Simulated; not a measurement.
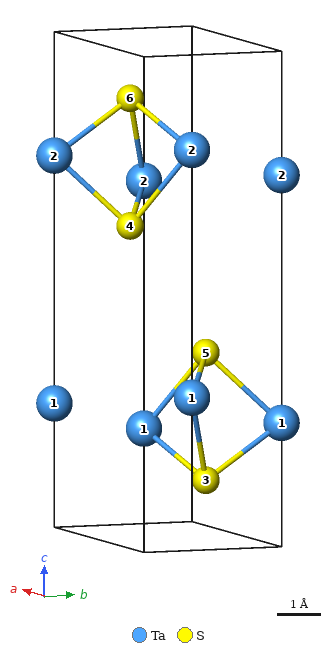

The starting point is solid TaS2 (set up in P6_3/mmc). A ball-and-stick model of the cell of the calculation, seen from a free direction.

Level of theory: DFT, PBEsol, PAW with the program's default frozen-core files, scalar-relativistic. (plane-wave cutoff 420 eV; k-point mesh 7 × 7 × 2; occupations fermi dirac; smearing width 0.01 eV; no spin polarisation)

The variant: All lengths are scaled by −2.0 % (volume −6.0 %), the atoms keeping their fractional coordinates. No relaxation follows.

Question: What is the effect?

Answer: Among the bonded contacts that change: S–Ta 2.467 → 2.417 Å. The space group stays P6_3/mmc (No. 194). The energy rises by 21.2 meV per atom. The pressure goes from −1.5 to 7.9 GPa. The principal stresses (compression positive) are 8.8 GPa along c and 7.4 GPa across it. The largest forces, 0.89 eV/Å, act on S3, S4, S5 and S6; on S3 it points along −c.

The changed structure in the same view:

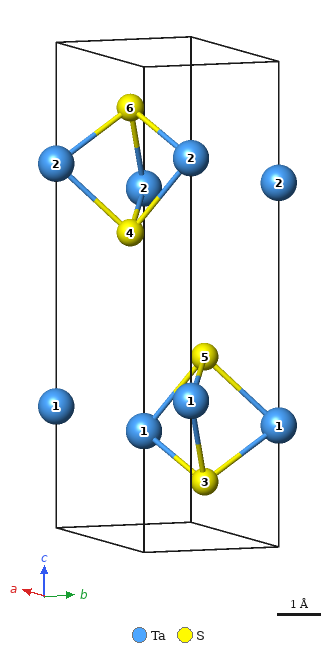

Limits of the set-up: without a dispersion correction the spacing of layers or molecules that only dispersion holds together is unreliable.

Of two timed runs behind this (inputs of 6 atoms), the shorter took 3 s of wall time and the longer 30 s, on 2 threads of Arm Neoverse V2. Launch command: `dft run input.yaml --threads 2 --pin off --max-ram 8192MiB --backend cpu --events-out ev --progress --plain --runs-dir out`. The hosts were shared, so the times are rough. The program was a development build.
